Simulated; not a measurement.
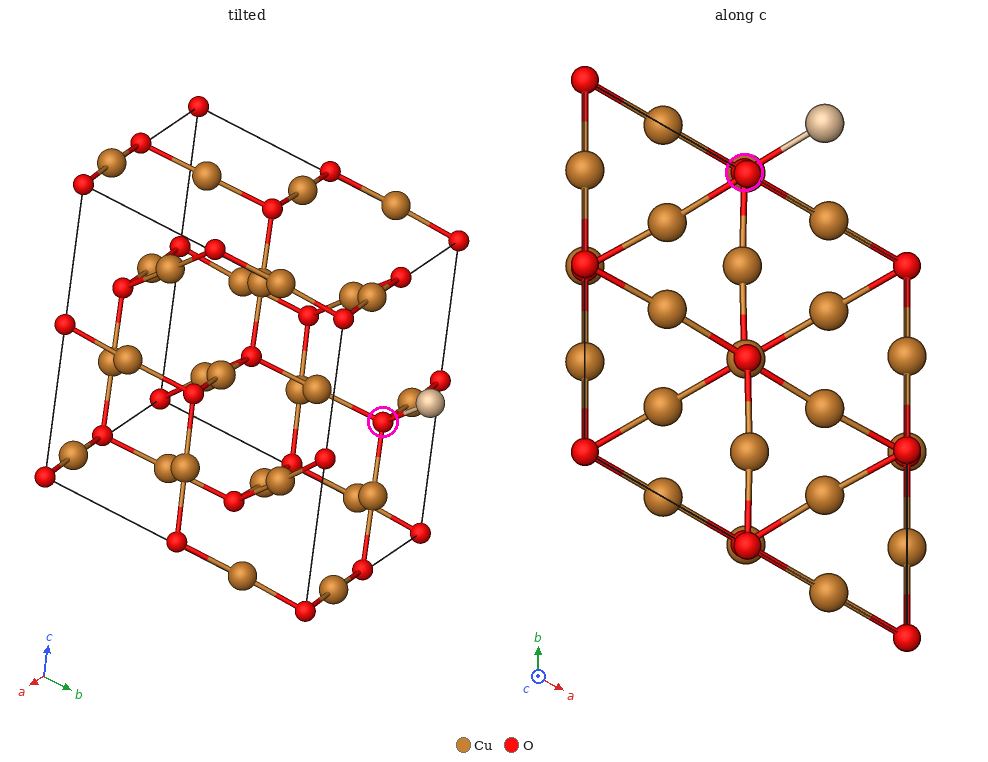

Drawn in the ball-and-stick manner and seen slightly off an axis and along the c axis. The wireframe shows the simulation cell. The neighbours of the ringed atom that lie outside the box are added in fainter colours.

Bonding distances used: Cu–O up to 2.36 Å (cut-off distances).

The composition is Cu$_{15}$O$_{8}$.

What does the coordination shell of Cu look like?

Two O in a linear arrangement.

Which atom does the ring mark, and what are its neighbours?

It is an oxygen atom, bonded to four Cu in a tetrahedral arrangement.

What is the topology of the bonding, in broad terms?

The bonds build a three-dimensional framework.

Origin of the cell: a structure listed in the Materials Project, repeated into a supercell with a point defect put in. The atoms were relaxed in a fixed cell with the program, DFT PBE, scalar-relativistic, plane waves, PAW.

Time and hardware: the PBE relaxation behind this (23 atoms in its input) took 4.4 min on 4 threads of Intel Xeon at 2.7 GHz, with a peak memory of 2.3 GiB. The host was shared, and the program was a development build.
